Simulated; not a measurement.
SiGe

Input

```
crystal:
  lattice:
    - [3.9044512986, 0.0, 0.0]
    - [-1.9522256493, 3.3813540124, 0.0]
    - [0.0, 0.0, 6.450783]
  atoms:
    - { symbol: Si, position: [0.66666667, 0.33333333, 0.874607] }
    - { symbol: Si, position: [0.33333333, 0.66666667, 0.374607] }
    - { symbol: Ge, position: [0.66666667, 0.33333333, 0.500392] }
    - { symbol: Ge, position: [0.33333333, 0.66666667, 0.000392] }
basis:
  ecutwfc: 420
kpoints:
  mp_grid: { grid: [12, 12, 6] }
hamiltonian:
  xc: pbesol
scf:
  occupations: { method: gaussian, width: 0.02 }
output:
  forces: true
  stress: true
  eigenvalues: true
  populations: true
  write_density: true
  write_potential: true
  elf: true
  volumetric_format: npy
```

Launched as:

```sh
dft run input.yaml --threads 1 --pin off --max-ram 2560MiB --backend cpu --events-out ev --progress --plain --runs-dir out
```

Below, planes, directions and counts refer to the conventional cell (a = 3.90 Å, b = 3.90 Å, c = 6.45 Å, α = 90.00°, β = 90.00°, γ = 120.00°).

Space group P6₃mc; a cell that goes back to a database of computed crystals (as listed there, or changed since), not necessarily the ambient phase.

Computed with DFT PBEsol, scalar-relativistic, plane waves, PAW.

**Predict the valence pseudo-density and electron localisation function between the atoms.**

Si–Ge (2.41 Å): ρ is about 0.55 e/Å³ halfway; the ELF peaks at about 0.90 between the atoms (a shared electron pair).

**Does the calculation make it a metal, or give it a gap?**

It is gapped, with a Kohn–Sham gap of 0.35 eV on the k-point mesh (the band edges may lie off the mesh, which would make the gap smaller).

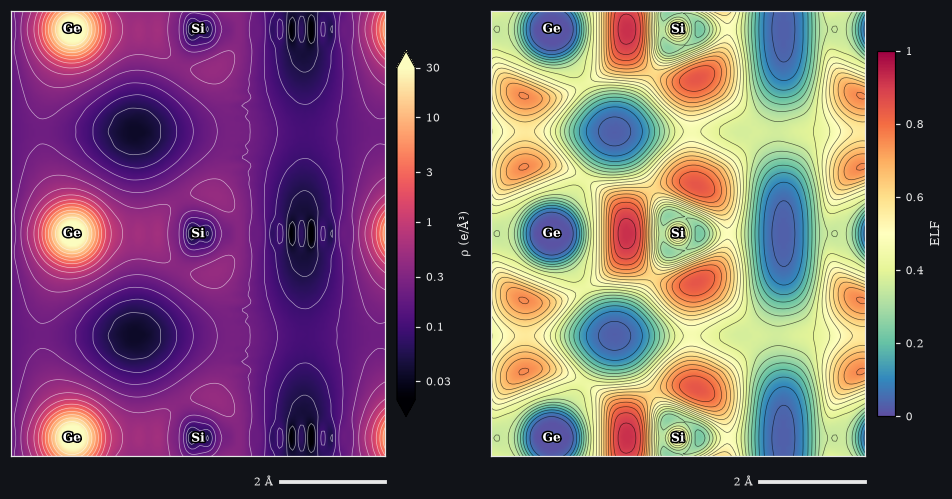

Computed valence pseudo-density and electron localisation function on the (11̄0) plane of the conventional cell, in this order. 

In a PAW calculation such maps are meaningful between the atoms, not at the nuclei.

Timing: the PBEsol single point behind this (4 atoms in its input) needed 17 s on one thread of Arm Neoverse V1, with a peak memory of 0.38 GiB. The host was shared with other jobs. The program was a development build.
